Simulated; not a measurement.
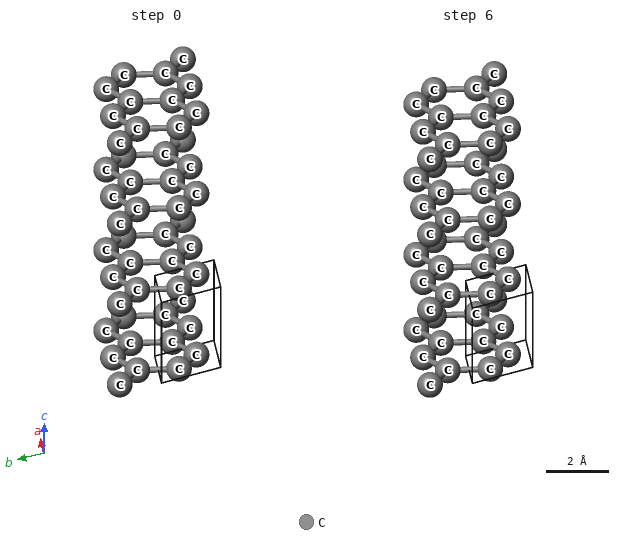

The structure of solid C (set up in P6/mmm) before (left) and after (right) a relaxation, at one scale.

The picture is a ball-and-stick view of the cell of the calculation, repeated 3 × 2 × 3 with one cell outlined, seen from a free direction.

Case: relaxed at 40 GPa.

Method: DFT LDA, scalar-relativistic, plane waves, PAW.

Input
```yaml
crystal:
  lattice:
    - [2.3478070933, 0.0, 0.0]
    - [-1.1739035467, 2.033260586, 0.0]
    - [0.0, 0.0, 2.8040263693]
  atoms:
    - { symbol: C, position: [0.3333333333, 0.6666666667, 0.0] }
    - { symbol: C, position: [0.6666666667, 0.3333333333, 0.0] }
basis:
  ecutwfc: 420
kpoints:
  mp_grid: { grid: [24, 24, 16] }
hamiltonian:
  xc: lda
scf:
  occupations: { method: gaussian, width: 0.1 }
output:
  forces: true
  stress: true
  eigenvalues: true
relax:
  adjacent_minimum: "off"
  f_tol: 0.008
  max_steps: 50
  cell: { stress_tol: 0.08, p_target: 40.0 }
```

Run as
```bash
dft run input.yaml --threads 1 --pin off --max-ram 2560MiB --backend cpu --events-out ev --progress --plain --runs-dir out
```

Q: Describe what moved and what it gained.

A: The atoms keep their places relative to the cell (all moves are under 0.005 Å). Cell: a = b 2.348 → 2.389 Å (+1.8 %), c 2.804 → 2.620 Å (−6.6 %). Volume −3.2 %. Some distances before and after: C1–C2 1.356 → 1.379 Å. The space group stays P6/mmm (No. 191). Over 4 accepted moves (6 points after the start) the energy rises by 12.8 meV per atom. With the target pressure of 40 GPa, the enthalpy E + pV changes by −41.5 meV per atom. All forces vanish by symmetry, so only the cell relaxes. Pressure: 56.54 GPa at the start and 39.98 GPa at the end. At 2 points the geometry stayed and the basis and grid were re-selected for the new cell (energy shift of 0.8 meV per atom at most each time). Cost: 72 s on 1 thread of Intel(R) Xeon(R) Processor @ 2.50GHz (Skylake/Cascade Lake) (shared host), peak memory 0.38 GiB.

Limits of the set-up: without a dispersion correction the spacing of layers or molecules that only dispersion holds together is unreliable.
